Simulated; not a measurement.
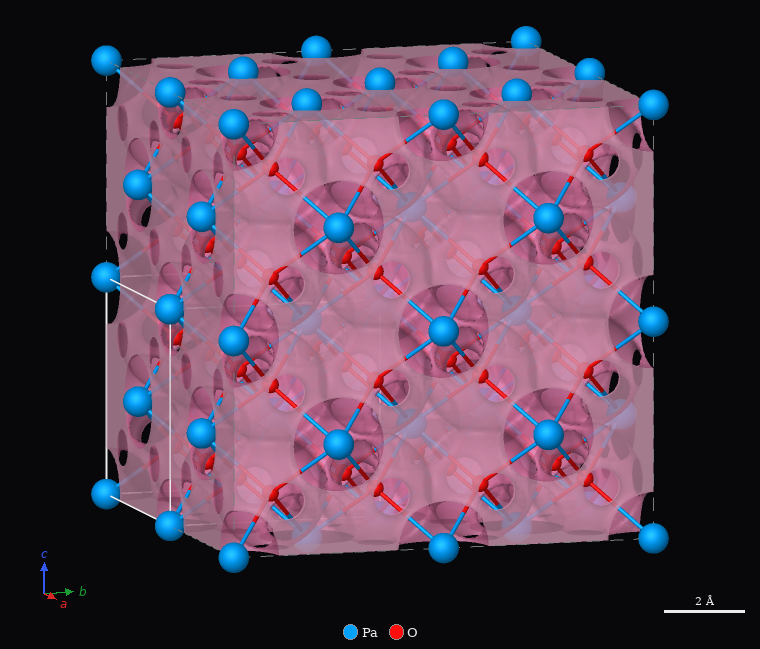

The pink surface encloses the points that the centre of a probe sphere of radius 0.15 Å can occupy in PaO2 in space group Fm-3m, computed on a grid of about 0.15 Å (2×2×2 cells shown, view slightly off an axis; pale faces close the region where the box cuts it).

The atoms' radii are Shannon crystal radii (six-coordinate where tabulated): Pa 1.04 Å, O 1.26 Å.

Origin of the cell: a calculation's input that goes back to an entry of the Crystallography Open Database (an earlier step may have relaxed or displaced it).

```
Pa O
1.0
     5.50500    0.00000    0.00000
     0.00000    5.50500    0.00000
     0.00000    0.00000    5.50500
Pa O
4 8
Direct
  0.00000 0.00000 0.00000
  0.00000 0.50000 0.50000
  0.50000 0.00000 0.50000
  0.50000 0.50000 0.00000
  0.25000 0.75000 0.75000
  0.25000 0.25000 0.75000
  0.25000 0.25000 0.25000
  0.25000 0.75000 0.25000
  0.75000 0.75000 0.25000
  0.75000 0.25000 0.25000
  0.75000 0.25000 0.75000
  0.75000 0.75000 0.75000
```

> Is the space open to the probe made of pockets or channels?

Where they connect, they form a three-dimensional network.

> What share of the cell can the probe's centre reach?

About 29 % of the volume (48 Å³ of 166.8 Å³).

> Give the largest included and the largest free sphere.

The largest sphere that fits anywhere has a diameter of 2.25 Å; the largest that can travel through the crystal, about 0.5 Å.

> How does the connectivity change as the probe shrinks?

Below a radius of about 0.26 Å the space forms a three-dimensional network. These are grid estimates, good to about 0.05 Å.

Time and hardware: a run of the calculation behind this (3 atoms in its input) needed 22 s of wall time on one thread (processor not recorded). The program was a development build.
